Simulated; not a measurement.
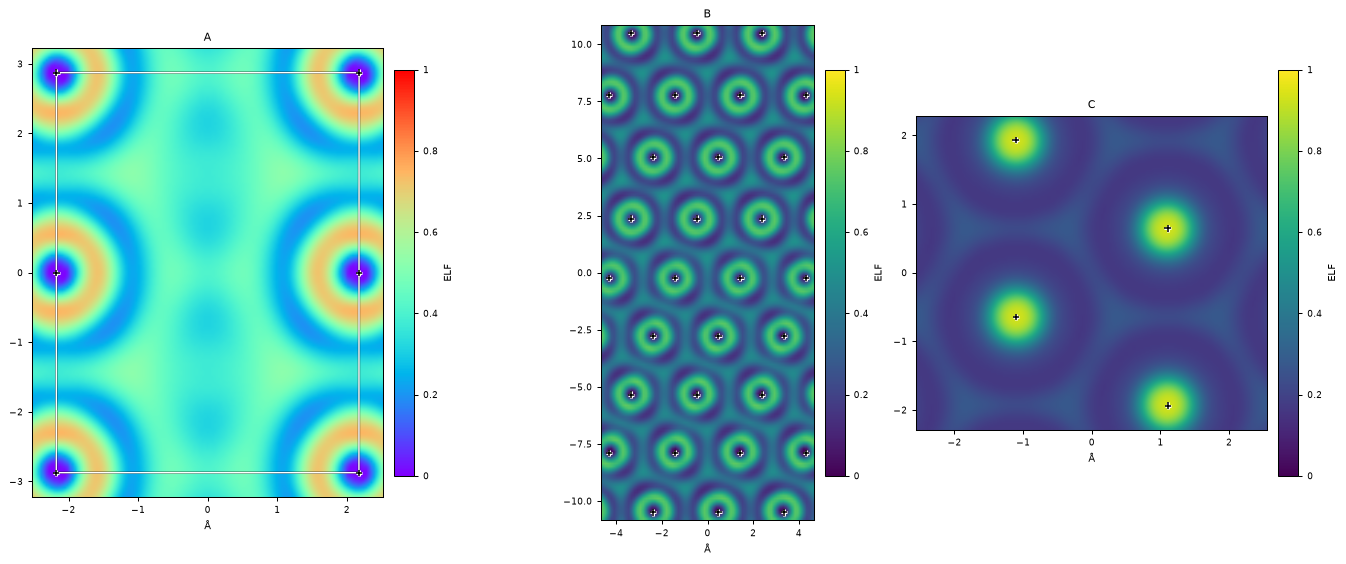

The electron localisation function of 3 systems, each on a plane through atoms (crosses mark nuclei in the plane).

These are results of an electronic-structure code, DFT PBE, scalar-relativistic, plane waves, PAW, not measurements.

System 1: Cu, the (010) plane of the calculation cell. Space group Immm; computed without spin polarisation.

```
CELL_PARAMETERS angstrom
4.41727 0.00000 -0.00610
0.00000 6.24696 0.00399
-2.21042 0.00083 1.29370
ATOMIC_POSITIONS crystal
Cu 0.00000 0.00000 0.00000
Cu 0.33333 0.66667 0.00000
Cu 0.66667 0.33333 0.00000
```

System 2: W, the (101) plane of the conventional cell. Space group Fmmm; changed on purpose from its base cell (band edges of the strained film's bulk); computed pressure about −12 GPa in this cell.

```yaml
crystal:
  lattice:
    - [1.91610, 2.70978, 0.00113]
    - [0.00084, 0.00119, 4.34905]
    - [3.83221, -2.70978, 0.00000]
  atoms:
    - { symbol: W, position: [0.00000, 0.50000, 0.50000] }
    - { symbol: W, position: [0.00000, 0.00000, 0.00000] }
    - { symbol: W, position: [0.50000, 0.50000, 0.00000] }
    - { symbol: W, position: [0.50000, 0.00000, 0.50000] }
```

System 3: TaW (interface cell), the (100) plane of the calculation cell. Computed pressure about −5 GPa in this cell.

### Which map belongs to which system?

Panel A is system 2, W: the plane holds W. W–W (2.87 Å): the ELF is about 0.35 at the midpoint. Panel B is system 3, TaW: the plane holds Ta and W. W–W (2.72 Å): the ELF is about 0.40 at the midpoint. Panel C is system 1, Cu: the plane holds Cu. Cu–Cu (2.56 Å): the ELF is about 0.20 at the midpoint: no localised pair shows between them.

Wall times: PBE single point, 7.7 s on one thread; PBE cell relaxation (2 runs, 3 to 8 atoms), 31 s to 4.5 min each on 1 to 8 threads. They ran on Intel Xeon Platinum 8259CL (Skylake/Cascade Lake) or Intel Xeon Platinum 8488C (Sapphire Rapids). Launch command of the longest: `dft run input.yaml --threads 1 --pin off --max-ram 2560MiB --backend cpu --events-out ev --progress --plain --runs-dir out`. The times give a sense of scale, and aren't a controlled comparison. The hosts were shared, so the times are rough. The program was a development build.
